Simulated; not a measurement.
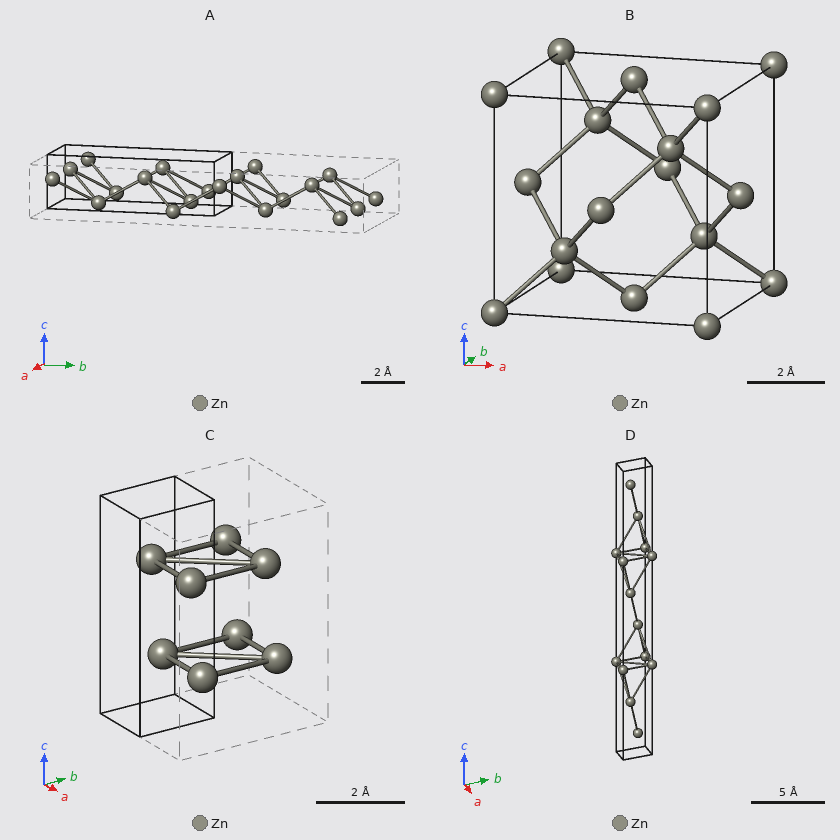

Four structures of Zn, each relaxed to rest (conventional cells in solid outline, small ones repeated, each panel with its own scale). Method: DFT PBE, scalar-relativistic, plane waves, PAW, without spin polarisation.

> Give the type and space group of each panel.

A: 4 atoms a cell on a base-centred orthorhombic lattice, Cmcm; B: diamond, Fd-3m; C: hexagonal close-packed (Mg type), P6_3/mmc; D: 8 atoms a cell on a primitive hexagonal lattice, P-3m1.

> Which of these is lowest in energy, and how far above it do the others lie?

C, then D (+17 meV/atom), A (+27 meV/atom) and B (+474 meV/atom), energies at zero smearing.

> Collect the results in a table.

| panel | structure | E − E(lowest) (meV/atom) | volume (Å³/atom) | gap (eV) |
| --- | --- | --- | --- | --- |
| C | P6_3/mmc | 0 | 15.3 | metal |
| D | P-3m1 | 17 | 15.4 | metal |
| A | Cmcm | 27 | 16.3 | metal |
| B | Fd-3m | 474 | 24.6 | metal |

Some of these may be structure types tried for this composition rather than known phases, and the most stable form need not be among them. Gaps are taken on the k-mesh, the band path or extra points of each run.

Cost: 4 timed runs behind this (PBE cell relaxation; inputs of 2 to 8 atoms) needed 14 s to 5 min of wall time each, on 1 to 2 threads of AMD EPYC 9R45 (Zen 5) or Arm Neoverse V1 (where recorded). Some hosts were shared with other jobs. The program was a development build.
